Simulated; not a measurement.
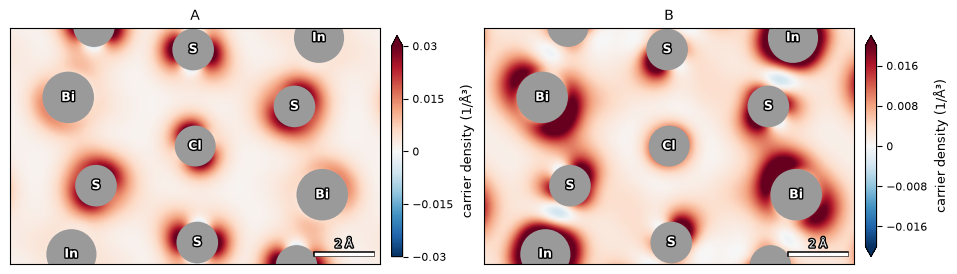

InBi$_{2}$S$_{4}$Cl, doped once with holes and once with electrons (0.5 e in the calculation's cell of 8 atoms, uniform background, atoms fixed). Each panel shows the carrier's density (positive where it sits) on the (010) plane of the conventional cell; grey discs cover the cores. Cores are masked to 0.9 Å (In), 0.9 Å (Bi), 0.7 Å (S) and 0.7 Å (Cl). This is very heavy doping.

Space group C2/m. The cell comes from a database of computed structures, not from a measurement.

The calculation used DFT r2SCAN, scalar-relativistic, plane waves, PAW.

### Tell the hole from the electron.

A is the hole: outside the cores it is densest at the edge of the masked core of S; it divides as S about 65 %, Bi about 20 %, Cl about 10 % and In little. B is the electron: outside the cores it is densest at the edge of the masked core of Bi; it divides as S about 50 %, Bi about 30 %, In about 15 % and Cl about 10 %. Shares are sums over atomic cells sized by the Bader volumes, which fill 10 % (In), 25 % (Bi), 55 % (S) and 15 % (Cl) of the cell, so only an excess over these marks a preference; they are shares of the net change, screening included, and the band-edge orbitals themselves can be more concentrated.

Run times: 3.3 min (hole) and 3.4 min (electron), on 2 threads of Arm Neoverse N1, on a shared host.
